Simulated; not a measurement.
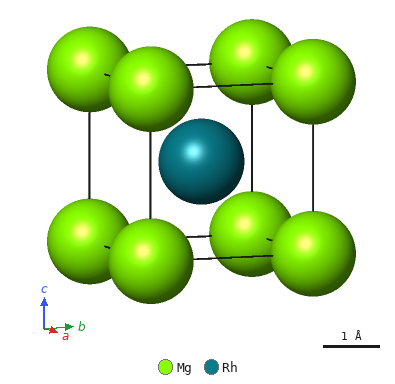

The structure above is drawn in spheres-only style and viewed slightly off an axis. Lines trace the edges of the conventional unit cell.

**Formula?**

MgRh. The cell holds 1 Mg, 1 Rh, counting shared atoms by their share.

**What kind of lattice is this?**

Primitive cubic.

**What space-group symmetry does the structure have?**

Pm-3m (No. 221), with Mg on 1a and Rh on 1b.

**What structure family is shown?**

Caesium chloride (CsCl, B2) type.

Provenance: a structure listed in the Materials Project. The cell was then strained or its atoms displaced on purpose. It went into a calculation with the program.

At this level of theory the cell isn't at rest (stretched, at -5 GPa), so its distances can differ from those at equilibrium, the more so the softer the solid.

Run time: the run behind this (2 atoms in its input) needed 4.2 s of wall time on one thread of Arm Neoverse V1, with a peak memory of 0.35 GiB. The host was shared, and the program was a development build.
